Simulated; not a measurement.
Convergence test: the k-point mesh is varied and all else is held.
Tl (Im-3m, 1 atom in the cell); the program, DFT, PBE, PAW with the program's default frozen-core files, scalar-relativistic; cutoff 420 eV, Fermi–Dirac smearing of 0.05 eV.
ΔE is the free energy less its value at the densest setting, 18×18×18.
Dashed lines or grey bands mark the tolerance: 1 meV/atom.
On logarithmic panels, open markers lie below the reference value and filled ones above.
Values: 4×4×4, 6×6×6, 10×10×10 and 18×18×18.

Q: How do the results converge (to 1 meV/atom)?

A: The free energy at the last setting but one, 10×10×10, is still more than 1 meV/atom from the densest setting's value, so the scan doesn't show it converged. It is off by 80 meV/atom at 4×4×4, 10 meV/atom at 6×6×6 and 6.9 meV/atom at 10×10×10.

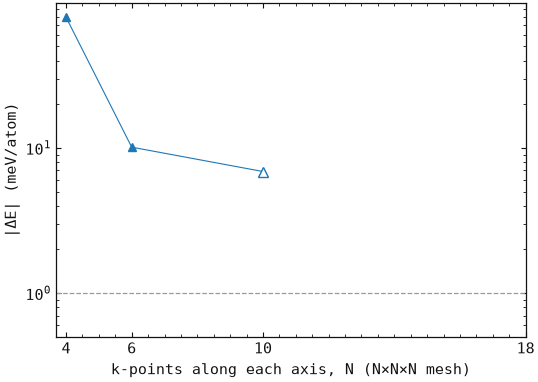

Timing: 4 timed runs behind this needed 1.9 to 3.7 s of wall time each, on one thread of Arm Neoverse V1 (where recorded). Some hosts were shared with other jobs. The program was a development build.
